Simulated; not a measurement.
PtSe₂

Input file:

```
crystal:
  lattice:
    - [3.7240006046, 0.0, 0.0]
    - [-1.8620003023, 3.2250791273, 0.0]
    - [0.0, 0.0, 5.062]
  atoms:
    - { symbol: Pt, position: [0.0, 0.0, 0.0] }
    - { symbol: Se, position: [0.346898892, 0.6937977839, 0.25] }
    - { symbol: Se, position: [0.6802322253, 0.3604644506, 0.75] }
basis:
  ecutwfc: 420
kpoints:
  mp_grid: { grid: [12, 12, 10] }
hamiltonian:
  xc: pbesol
scf:
  occupations: { method: gaussian, width: 0.15 }
output:
  forces: true
  stress: true
  eigenvalues: true
  write_density: true
  write_potential: true
  elf: true
  volumetric_format: npy
```

Launched as:

```sh
dft run input.yaml --threads 1 --pin off --max-ram 2560MiB --backend cpu --events-out ev --progress --plain --runs-dir out
```

Below, planes, directions and counts refer to the conventional cell (a = 6.45 Å, b = 3.72 Å, c = 5.06 Å, α = 90.00°, β = 90.00°, γ = 90.00°).

Space group Cm; changed on purpose from its base cell (all Se atoms moved +0.087 Å, as atom 2 along Cartesian [0 1 0]); not relaxed (largest force 1.4 eV/Å); computed pressure about 3 GPa in this cell.

Method: DFT PBEsol, scalar-relativistic, plane waves, PAW.

In a PAW calculation such maps are meaningful between the atoms, not at the nuclei.

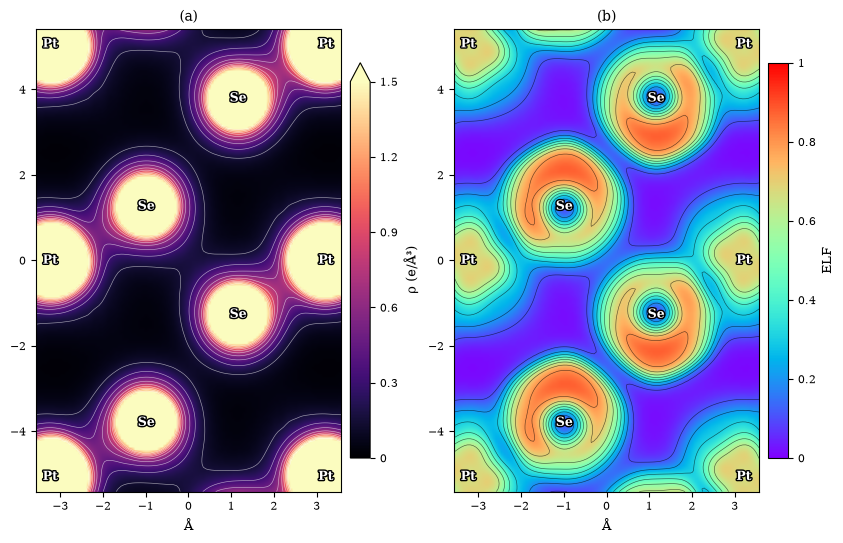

Figure 1. (a) valence charge density (pseudo); (b) ELF on the (010) plane of the conventional cell.

**Read the bonding off the picture.**

- The section cuts through Pt and Se sites.
- Pt–Se (2.42 Å): ρ at the midpoint is about 0.68 e/Å³; the ELF is about 0.50 at the midpoint.
- Between the atoms the lowest density in this plane is 0.02 e/Å³.
- The features right at Pt lie inside the PAW spheres, where the map follows smoothed inner orbitals and isn't to be read closely.

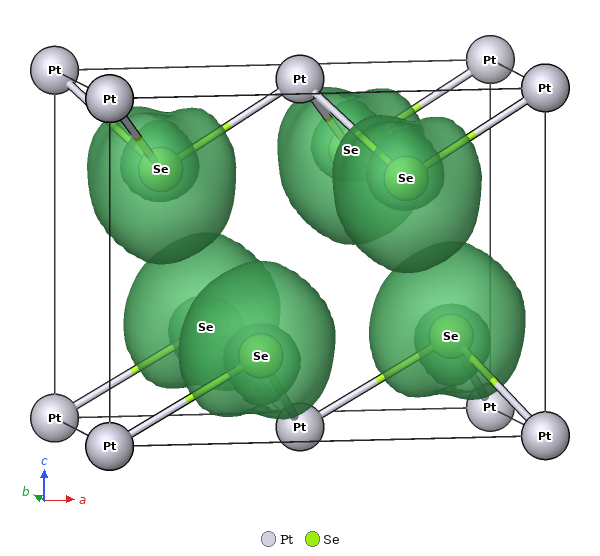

Figure 2. Isosurface of the electron localisation function at 0.65 (green), seen slightly off an axis. Core shells and regions of very low density are left out. Sticks mark near contacts.

**Where are the electrons localised?**

The ELF exceeds this value in four regions wrapped around Se (the valence shell of each), counted in one cell of 6 atoms. Any copies at cell faces, edges or corners count once.


 Pt–Se (2.53 Å): the ELF is about 0.50 at the midpoint.

**Does the calculation make it a metal, or give it a gap?**

It has no gap at the Fermi level in this calculation; for some compounds with open d or f shells that is a failure of the functional, or of the magnetic order tried, and not a property.

Time and hardware: the PBEsol single point behind this (3 atoms in its input) took 34 s (wall time) on one thread of Intel Xeon 6975P-C (Granite Rapids), with a peak memory of 0.76 GiB. The host was shared with other jobs. The program was a development build.
